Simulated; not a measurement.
System: MgS.

```
CELL_PARAMETERS angstrom
5.18198 0.00000 0.00000
0.00000 5.18198 0.00000
0.00000 0.00000 5.18198
ATOMIC_POSITIONS crystal
Mg 0.00000 0.00000 0.00000
Mg 0.50000 0.50000 0.00000
Mg 0.50000 0.00000 0.50000
Mg 0.00000 0.50000 0.50000
S 0.50000 0.00000 0.00000
S 0.00000 0.50000 0.00000
S 0.00000 0.00000 0.50000
S 0.50000 0.50000 0.50000
```

Space group Fm-3m.

Method: DFT PBEsol, scalar-relativistic, plane waves, PAW.

Predict the valence pseudo-density and electron localisation function between the atoms.

Answer. Mg–S (2.59 Å): the density is about 0.28 e/Å³ at the midpoint; the ELF peaks at about 0.90 in the valence shell of S, 0.9 Å from its nucleus, and falls to about 0.05 next to Mg: a closed-shell, largely ionic contact.

Does the calculation make it a metal, or give it a gap?

Answer. It is gapped, with a Kohn–Sham gap of 2.7 eV on the k-point mesh (the band edges may lie off the mesh, which would make the gap smaller).

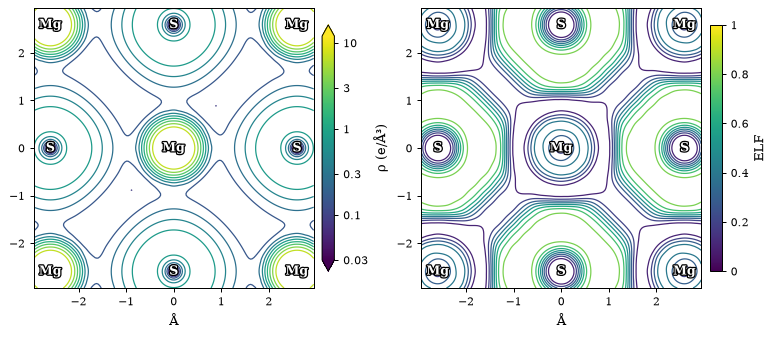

Computed valence pseudo-density and electron localisation function on the (001) plane of the conventional cell, in this order. 

The density is the valence pseudo-density of a PAW calculation; it isn't the true density close to the nuclei.

Run time: a run of the PBEsol cell relaxation behind this (2 atoms in its input) took 5.2 s of wall time on one thread of Intel Xeon Platinum 8259CL (Skylake/Cascade Lake), with a peak memory of 0.36 GiB. The command was `dft run input.yaml --threads 1 --pin off --max-ram 1228MiB --backend cpu --events-out ev --progress --plain --runs-dir out`. The host was shared with other jobs. The program was a development build.
